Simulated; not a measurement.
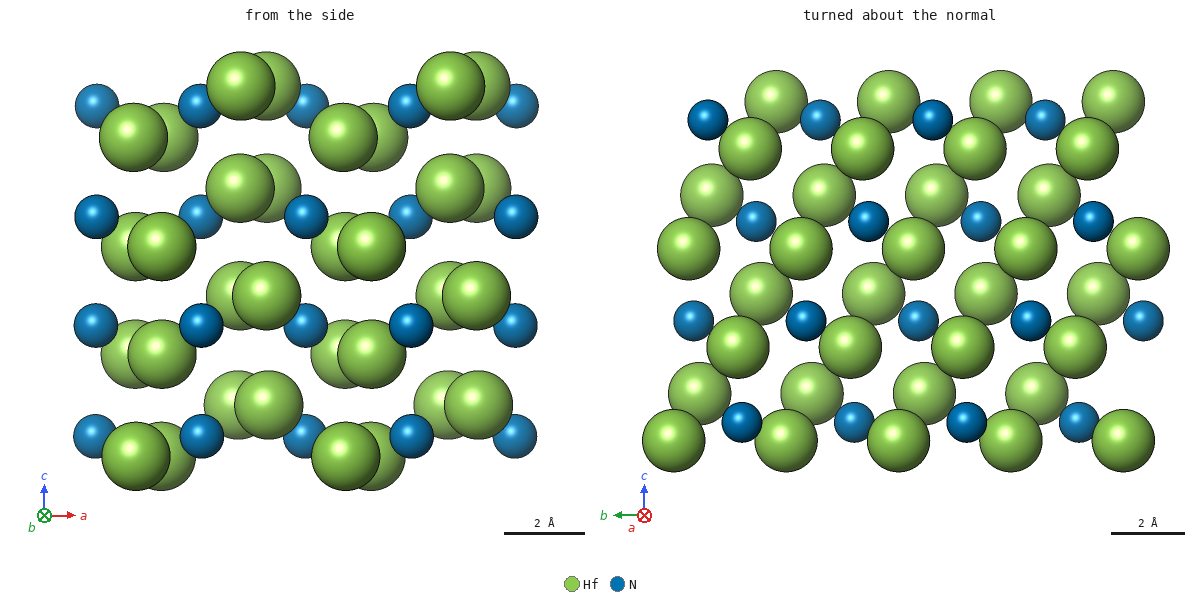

A spheres-only picture of a periodic slab, seen from the side and turned about the normal. The surface normal points up in side views; the vacuum is left out. 2×2 cells are drawn in the plane, with atoms at the edges repeated.

The cell holds 16 Hf, 8 N. The slab was cut from bulk Hf2N (P4_2/mnm).

### How far apart are the outermost atoms along the normal?

About 9 Å from the lowest to the highest atom.

### Along which plane was the crystal cut?

(1 0 1).

Level of theory: DFT PBEsol, scalar-relativistic, plane waves, PAW. Settings were 420 eV cutoff, k-mesh 7×6×1, Gaussian smearing of 0.1 eV, no spin polarisation.

### What work functions does the calculation give?

3.25 eV on both faces.

Origin of the cell: a structure based on an entry of the Materials Project, from which, or from its relaxed cell, a slab was cut. The atoms were relaxed in a fixed cell with DFT PBEsol, scalar-relativistic, plane waves, PAW.

Timing: the PBEsol relaxation behind this (24 atoms in its input) needed 17 min on 2 threads of Intel Xeon 6975P-C (Granite Rapids), with a peak memory of 3.8 GiB. The host was shared with other jobs. The program was a development build.
